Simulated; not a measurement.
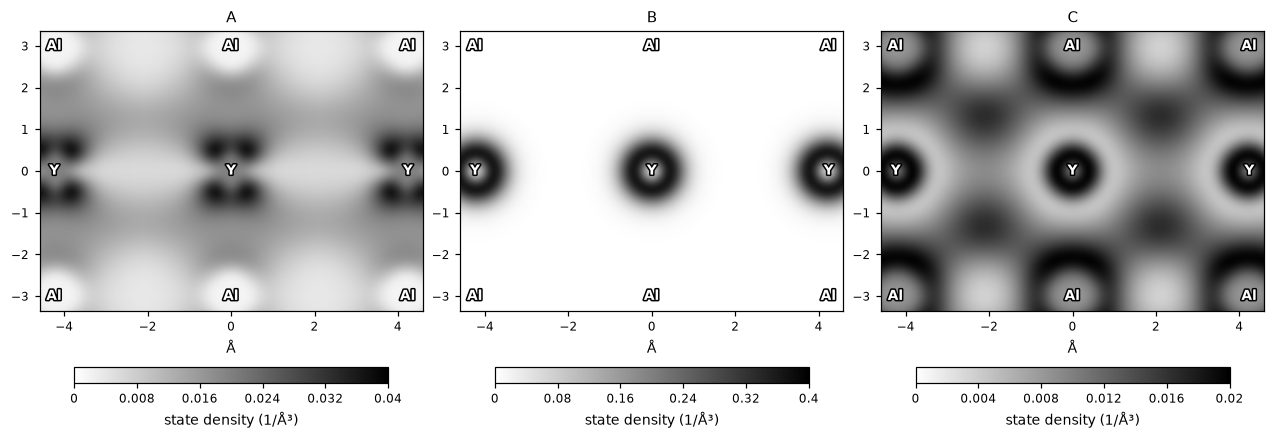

YAl$_{3}$: densities of the states in three energy windows, on the (101) plane of the conventional cell.

Space group Pm-3m. The cell comes from a database of computed structures, not from a measurement.

The calculation used an electronic-structure code, DFT PBE, scalar-relativistic, plane waves, PAW.

In a PAW calculation such maps are meaningful between the atoms, not at the nuclei.

> The windows, about the Fermi level, are −22.01 to −21.83 eV, −6.2 to −3.1 eV and −1.2 to 0.0 eV. Which panel shows which?

Panel A: −1.2 to 0.0 eV, the filled states just under the Fermi level, mainly Al 3p (50 %) and Y 4d (40 %).
Panel B: −22.01 to −21.83 eV, a separate group of bands (semicore or deep states), mainly Y 4p (over 95 %).
Panel C: −6.2 to −3.1 eV, the middle third of the occupied valence band, mainly Al 3p (40 %), Al 3s (35 %) and Y 4d (20 %).
The characters are Löwdin shares on a minimal set of atomic orbitals. At the bottom of an sp band the diffuse p orbitals of such a set take a share of s-like charge between the atoms, so the p share there is overstated.

Of two timed runs behind this (inputs of 4 atoms), the shorter took 4.9 s of wall time and the longer 22 s, on one thread of Arm Neoverse N1. Launch command: `dft run input.yaml --threads 1 --pin off --max-ram 2560MiB --backend cpu --events-out ev --progress --plain --runs-dir out`. The hosts were shared, and the program was a development build.
